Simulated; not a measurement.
## A series of single points on C

System: C (P6₃/mmc, 4 atoms in the cell).
Method: DFT PBE, scalar-relativistic, plane waves, PAW, no spin polarisation.

The 9 runs differ only in the geometry, by a strain of the cell at fixed fractional positions. Against run 5, the strain is εzz = η. The structure derives from an entry of the Crystallography Open Database.

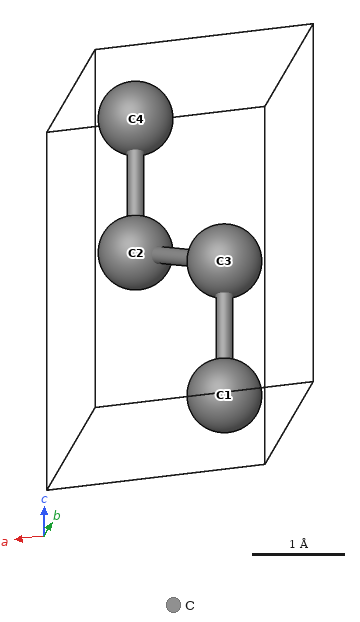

Figure 1. The structure of run 5 (ball-and-stick view of the cell of the calculation, seen at an oblique angle; atoms are numbered from 1 in the order of the input). An atom can appear more than once, as a periodic image.

**Input of run 5**
```yaml
crystal:
  lattice:
    - [2.5115635517, 0.0, 0.0]
    - [-1.2557817758, 2.175077839, 0.0]
    - [0.0, 0.0, 4.2221603668]
  atoms:
    - { symbol: C, position: [0.3333333333, 0.6666666667, 0.0627318025] }
    - { symbol: C, position: [0.6666666667, 0.3333333333, 0.5627318025] }
    - { symbol: C, position: [0.3333333333, 0.6666666667, 0.4372681975] }
    - { symbol: C, position: [0.6666666667, 0.3333333333, 0.9372681975] }
basis:
  ecutwfc: 420
kpoints:
  mp_grid: { grid: [12, 12, 6] }
hamiltonian:
  xc: pbe
scf:
  occupations: { method: gaussian, width: 0.05 }
output:
  forces: true
  stress: true
  eigenvalues: true
```

Command:
```bash
dft run input.yaml --threads 1 --pin off --max-ram 2560MiB --backend cpu --events-out ev --progress --plain --runs-dir out
```

Run 6 differs from it as follows:
```diff
-    - [0.0, 0.0, 4.2221603668]
+    - [0.0, 0.0, 4.2639639348]
```

**Results, with one run withheld**

| run | strain parameter η (%) | free energy per atom, from the lowest run given (meV) | pressure (GPa) | gap on the mesh (eV) |
| --- | --- | --- | --- | --- |
| 1 | −4.9505 | 38.46 | 20.45 | 3.24 |
| 2 | −3.9604 | 20.09 | 14.75 | 3.27 |
| 3 | −2.9703 | 7.44 | 9.46 | 3.30 |
| 4 | −1.9802 | 0.13 | 4.55 | 3.33 |
| 5 | 0.0000 | 0.00 | −4.23 | 3.38 |
| 6 | 0.9901 | ? | ? | ? |
| 7 | 1.9802 | 16.92 | −11.78 | 3.42 |
| 8 | 2.4752 | 23.52 | −13.49 | 3.43 |
| 9 | 2.9703 | 30.98 | −15.14 | 3.44 |

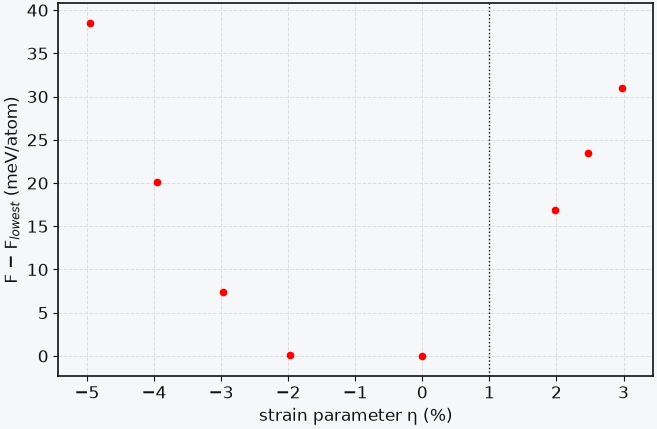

Figure 2. Free energy per atom of the runs given; the dotted line marks run 6.

Estimate the energy of run 6 from the others.

A cubic polynomial in the coordinate, fitted to the 8 runs given, misses them by at most 0.03 meV per atom. With x = η + 0.8045, it reads F = −2.1825 + 0.86524 x + 2.3233 x² − 0.060036 x³ (meV per atom). At run 6 it gives 6.51 meV per atom, and the run itself gives 6.51. The fit has its minimum at η = −0.9894 %. The gap on the mesh goes, without turning, from 3.24 eV in run 1 to 3.44 eV in run 9; run 6 has 3.40 eV. These are gaps of this functional on this mesh, which can miss the band edges; they aren't the measured gap.

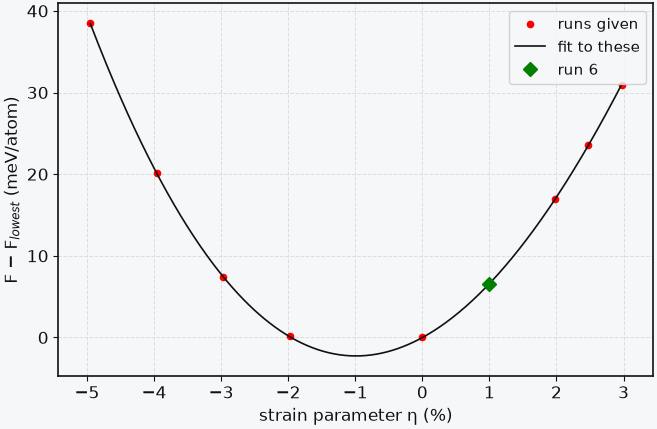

Figure 3. The fit and the withheld run.

**Output, shortened to warnings, some set-up lines, iterations and results (run 6)**
```
Basis set: ecut = 420 eV, 441 PW (Γ), exchange–correlation on 36×36×60 points (8 copies of the dense FFT grid, shifted against one another)
Symmetry: 24 space group operations
k-points: 76 of 864
Initial density: superposition of atomic densities (neutral atoms: chi_scale 0, normalization atom), corrected by the library's trained network
[...]
SCF iter   1: F=—  HF=-1003.098684 eV  |F-HF|=—  |Δ(HF+E_count)|=         —  Δρ=3.59e-3  dr2=1.38e-3  ethr=1.77e-3  ⟨swp⟩=5.7  Hψ=5246  notcnv=0
SCF iter   2: F=—  HF=-1003.098384 eV  |F-HF|=—  |Δ(HF+E_count)|=   3.00e-4  Δρ=1.61e-3  dr2=2.16e-4  ethr=8.62e-6  ⟨swp⟩=2.0  Hψ=1888  notcnv=0
SCF iter   3: F=—  HF=-1003.098462 eV  |F-HF|=—  |Δ(HF+E_count)|=   7.81e-5  Δρ=2.14e-4  dr2=2.59e-6  ethr=1.35e-6  ⟨swp⟩=2.4  Hψ=1505  notcnv=0
SCF iter   4: F=—  HF=-1003.098474 eV  |F-HF|=—  |Δ(HF+E_count)|=   1.20e-5  Δρ=1.98e-5  dr2=7.96e-8  ethr=1.62e-8  ⟨swp⟩=2.4  Hψ=1495  notcnv=0
SCF iter   5: F=-1003.098474 eV  HF=-1003.098474 eV  |F-HF|=5.98e-10  |Δ(HF+E_count)|=   1.84e-8  Δρ=4.53e-6  dr2=3.54e-9  ethr=4.98e-10  ⟨swp⟩=2.4  Hψ=1550  notcnv=0
SCF iter   6: F=-1003.098474 eV  HF=-1003.098474 eV  |F-HF|=4.55e-12  |Δ(HF+E_count)|=   1.12e-9  Δρ=5.28e-7  dr2=3.56e-11  ethr=2.21e-11  ⟨swp⟩=1.5  Hψ=2759  notcnv=0
SCF 1 converged in 6 iterations: F = -1003.098474 eV  dr2 = 3.56e-11
SCF converged after 6 iterations
Free energy (F): -1003.098474 eV
Harris-Foulkes:  -1003.098474 eV  (|F-HF|=4.55e-12)
Internal energy: -1003.098474 eV  (E = F + TS)
E sigma→0 (E₀):  -1003.098474 eV
Fermi energy:    14.802518 eV
--- Per-component energies (eV) ---
  E_band       = 64.419100
  E_kinetic    = 365.558398
  E_local      = -250.519795  (includes V_loc(G=0)·N_el)
  E_nonlocal   = 106.109194
  E_hartree    = 55.132061
  E_xc         = -193.963000
  E_vxc        = -240.734379  (∫ρ·V_xc dr)
  E_paw        = -396.569728  (= ΣΔE_a)
  E_vpaw       = -26.258527  (= ΣTr[D̂ρ^β])
  E_aug_tail   = 0.000034  (compensation charges beyond the density's cutoff)
  E_ewald      = -688.845640
  E_smearing   = -0.000000  (= −TS)
  E_closure    = -0.000000  (closes the sum)
  Σ components = -1003.098474   (vs F -1003.098474, Δ=0.00e0)
--- Forces (eV/Å), atoms counted from 1 ---
  atom   1  C      0.00000000    -0.00000000    -0.05364273
  atom   2  C     -0.00000000     0.00000000    -0.05364273
  atom   3  C      0.00000000    -0.00000000     0.05364273
  atom   4  C     -0.00000000     0.00000000     0.05364273
  max |Σ_I F_I| component: 8.33e-17 eV/Å
--- Stress (GPa, compression-positive) ---
       -0.275703      -0.000000       0.000000
       -0.000000      -0.275703       0.000000
        0.000000       0.000000     -23.874588
  P = ⅓ Tr σ = -8.1420 GPa (-81.420 kbar)
```

Time and hardware: 9 timed runs behind this (PBE single point; inputs of 4 atoms) took 0.63 to 0.79 s of wall time each (median 0.72 s), on one thread of Intel Xeon 6975P-C (Granite Rapids). The hosts were shared, and the program was a development build.
